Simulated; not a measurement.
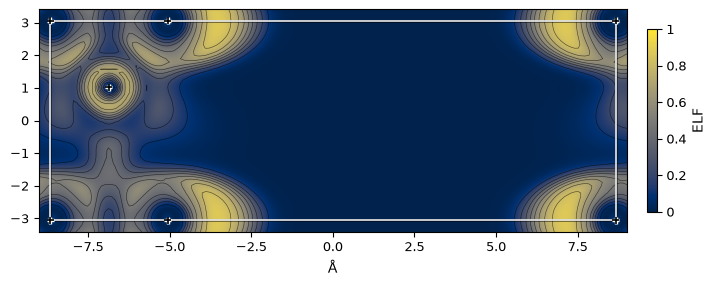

The ELF on a plane through atoms (crosses mark nuclei in the plane).

The calculation used an electronic-structure code, DFT, r2SCAN, plane waves, PAW.

Candidates:
A. Te2Mo (slab), a = 3.56 Å, b = 3.56 Å, c = 31.53 Å, α = 90.00°, β = 90.00°, γ = 120.00°. Started from the 2H monolayer prototype, which need not be the ambient phase; computed without spin polarisation.
B. Te2W, a = 3.53 Å, b = 3.53 Å, c = 17.32 Å, α = 90.00°, β = 90.00°, γ = 120.00°. Space group P-6m2; a cell that goes back to a database of computed crystals (as listed there, or changed since), not necessarily the ambient phase; started from the database structure prototype, which need not be the ambient phase.

> Which candidate gave the map?

Candidate B: Te2W on the (110) plane of the conventional cell, which holds Te and W. Te–W (2.72 Å): the ELF peaks at about 0.70 between the atoms.

Wall times with 3 atoms in the input: r2SCAN single point, 12 s; r2SCAN relaxation, 57 s. They ran on 4 threads of Arm Neoverse V1. This isn't a like-for-like benchmark. The hosts were shared, so the times are rough. The program was a development build.
